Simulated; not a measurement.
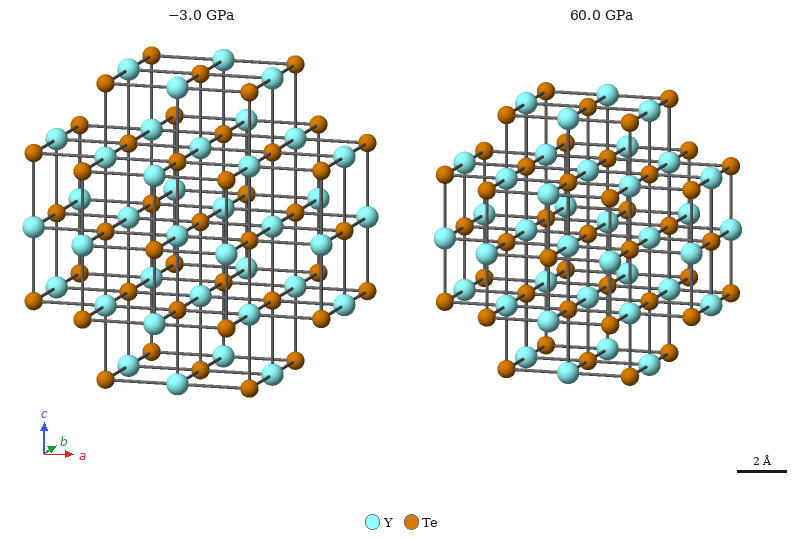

Crystalline YTe (set up in Fm-3m), relaxed (cell and atoms) at several target pressures. The picture shows the first and the last member. A ball-and-stick model of the conventional cell (4 times the calculation's cell), seen slightly off an axis. Lengths and directions refer to the drawn axes.

Computed with an electronic-structure code: DFT PBE, scalar-relativistic, plane waves, PAW. Settings: plane-wave cutoff 420 eV; k-point mesh 12 × 12 × 12 at −3.0 to 30.0, 14 × 14 × 14 at 60.0 GPa; occupations gaussian; smearing width 0.1 eV; no spin polarisation; cell and atoms relaxed; force threshold 0.008 eV/Å.

```json
{"pressure (GPa)": "−3.0", "volume (Å³/atom)": "30.997", "a (Å)": "6.283"}
{"pressure (GPa)": "0.0", "volume (Å³/atom)": "29.332", "a (Å)": "6.168"}
{"pressure (GPa)": "3.0", "volume (Å³/atom)": "28.085", "a (Å)": "6.079"}
{"pressure (GPa)": "8.0", "volume (Å³/atom)": "26.462", "a (Å)": "5.960"}
{"pressure (GPa)": "15.0", "volume (Å³/atom)": "24.797", "a (Å)": "5.832"}
{"pressure (GPa)": "30.0", "volume (Å³/atom)": "?", "a (Å)": "?"}
{"pressure (GPa)": "60.0", "volume (Å³/atom)": "19.522", "a (Å)": "5.385"}
```

**Fill in the missing row.**

Murnaghan's form V = V₀(1 + B′P/B₀)^(−1/B′), with V₀ = 29.332 Å³ from the row at zero pressure, fits the other rows with B₀ = 63.0 GPa and B′ = 3.74 (largest miss 0.086 Å³). At 30.0 GPa it gives 29.332 × (1 + 3.74 × 30.0/63.0)^(−1/3.74) = 22.314 Å³ per atom. The calculation gives 22.379 Å³/atom (a = 5.636 Å). The estimate is 0.065 Å³/atom too low. From the first member to the last: Te–Y 3.141 → 2.693 Å.

The whole series:

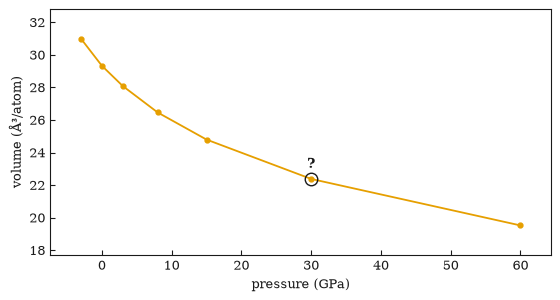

Time and hardware: 7 of the runs behind this (inputs of 2 atoms) took 9.7 to 28 s of wall time each (median 18 s), on 1 to 2 threads of Arm Neoverse V2 (where recorded). Of these: PBE cell relaxation, 9.7 s on 2 threads. Some hosts were shared with other jobs. The program was a development build.
